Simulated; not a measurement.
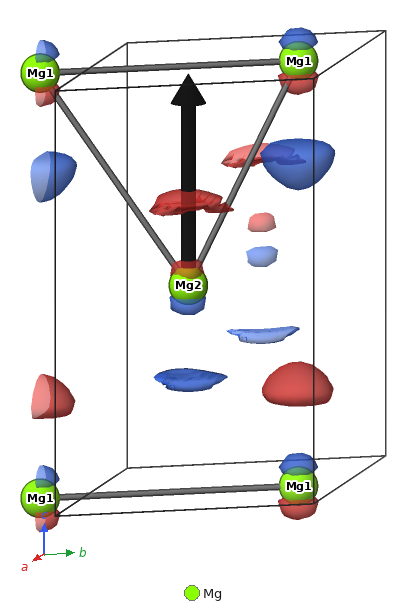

Mg. Mg2 was moved by 0.10 Å along [0 0 1] in the axes of the cell drawn (arrow, not to scale). Change of the density less the rigid motion of the neutral atom's own density: blue surfaces at +0.003 and red ones at −0.003 e/Å³, in the cell of the calculation (origin moved) seen slightly off an axis.

Space group P6_3/mmc.

All numbers below come from DFT PBE, scalar-relativistic, plane waves, PAW.

The plotted fields are those of the smooth pseudo-waves, so they aren't physical inside the PAW spheres.

Input

```
crystal:
  lattice:
    - [3.2093, 0.0, 0.0]
    - [-1.60465, 2.7793353284, 0.0]
    - [0.0, 0.0, 5.2103]
  atoms:
    - { symbol: Mg, position: [0.3333333333, 0.6666666667, 0.25] }
    - { symbol: Mg, position: [0.6666666667, 0.3333333333, 0.7691927528] }
basis:
  ecutwfc: 420
  fft_grid_basis: typed
kpoints:
  mp_grid: { grid: [12, 12, 8] }
hamiltonian:
  xc: pbe
  pseudopotentials: { kind: paw }
scf:
  occupations: { method: gaussian, width: 0.05 }
output:
  forces: true
  stress: true
  eigenvalues: true
  bader: true
  write_density: true
  volumetric_format: npy
```

Run with:

```sh
dft run input.yaml --threads 1 --pin off --max-ram 2560MiB --backend cpu --events-out ev --progress --plain --runs-dir out
```

The picture shows the cell of the calculation (origin moved) (a = 3.21 Å, b = 3.21 Å, c = 5.21 Å, α = 90.00°, β = 90.00°, γ = 120.00°).

### How do the electrons respond beyond following the atom?

About 0.02 e is rearranged in the cell. Outside the cores the largest gain, 0.003 e/Å³, lies 1.3 Å from a magnesium nucleus, and the largest loss lies there too, on other sides.

### What restoring force does the calculation give for this move?

The force on it changes by 0.26 eV/Å along the move, against it: a stiffness of about 2.6 eV/Å² for this sublattice shift.

Run times: 15 s (moved atom) and 14 s (base cell), on 1 thread of Arm Neoverse N1 (shared host).
